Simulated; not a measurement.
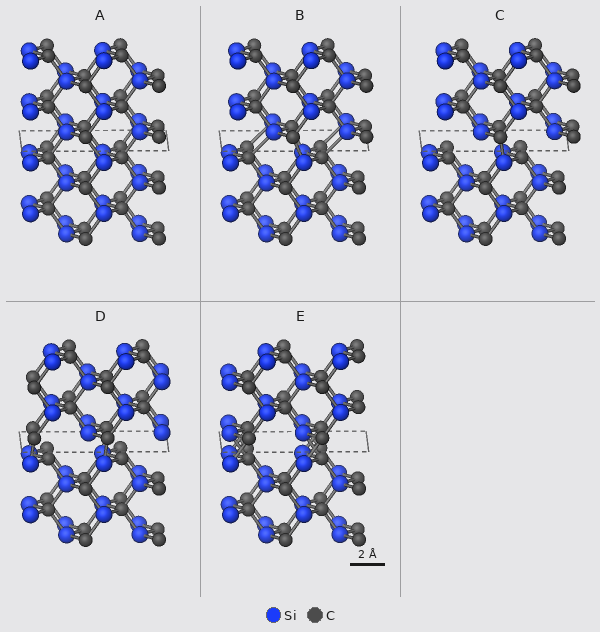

Frames of a one-coordinate scan of crystalline SiC (F-43m). The picture is a ball-and-stick view of the layers on both sides of the dashed plane, seen from the side, nearly along that plane.

Theory: DFT PBE, scalar-relativistic, plane waves, PAW. (plane-wave cutoff 420 eV; k-point mesh 6 × 9 × 3; occupations gaussian; smearing width 0.05 eV; no spin polarisation). Energies (free energies at the smearing named) are counted from the relaxed crystal.

Question: Which coordinate changes from frame to frame?

Answer: The crystal above a cut along the (0 −1 1) plane of the conventional cell (between a plane of C/Si below and one of C/Si above, 1.55 Å apart) is slid rigidly by fractions of an in-plane lattice vector 4.38 Å long (a generalised stacking fault). In the frames the slip is 0.00 (A), 0.10 (B), 0.20 (C), 0.30 (D), 0.50 (E). One cut stands in each cell, which starts 9.3 Å high; nothing is relaxed, and the dashed outline marks the cut. Their energies are 0 mJ/m², 1642 mJ/m², 5462 mJ/m², 8428 mJ/m², 9724 mJ/m².

Cost: 6 of the runs behind this (PBE single point; inputs of 12 atoms) took 3.7 to 7.2 s of wall time each (median 5 s), on 2 threads of Intel Xeon 6975P-C (Granite Rapids). The hosts were shared, and the program was a development build.
